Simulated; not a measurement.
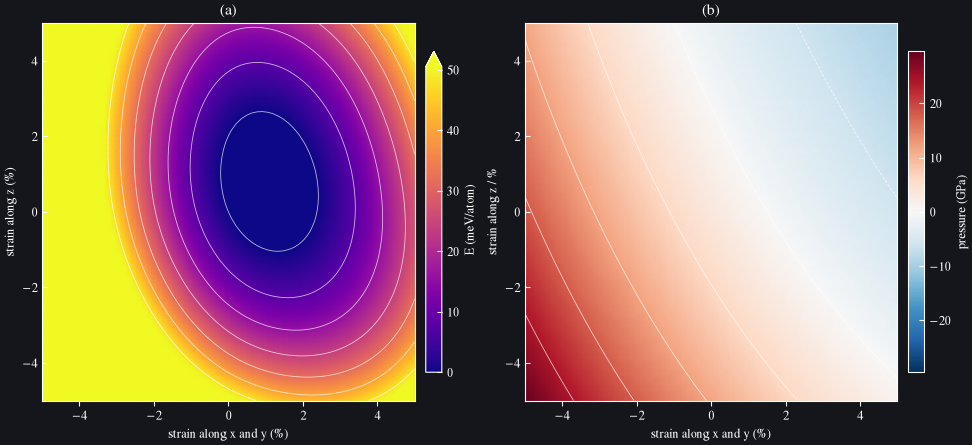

Si (P6/mmm, No. 191; 1 atom in the cell). The cell is strained homogeneously, by one strain along x and y and another along z, with fractional coordinates fixed (x along [1 0 0], z along [0 0 1] of the conventional cell). First axis: strain along x and y. Second axis: strain along z. The scan uses a 5 × 5 grid. Points are written as (first, second). Energies are in meV/atom, from the lowest grid point. The reference cell is the one listed in the database, not relaxed at this level. All numbers below come from DFT PBE, scalar-relativistic, plane waves, PAW. Settings: cutoff 420 eV, k-mesh 24×24×20 in the order of the run's cell vectors, gaussian smearing 0.15 eV, no spin polarisation.

Panel (a) is the energy and panel (b) the computed pressure on the same grid.

In the figure: a smooth colour map with a few white contour lines, one colour for all values above the top of the scale. Between grid points the surface is interpolated.

How does the pressure vary over the map, and what is it at the lowest grid point?

Answer. It runs from −9.4 GPa at (5.0 %, 5.0 %) to 29.6 GPa at (−5.0 %, −5.0 %). At the lowest grid point, (0.0 %, 0.0 %), it is 3.2 GPa.
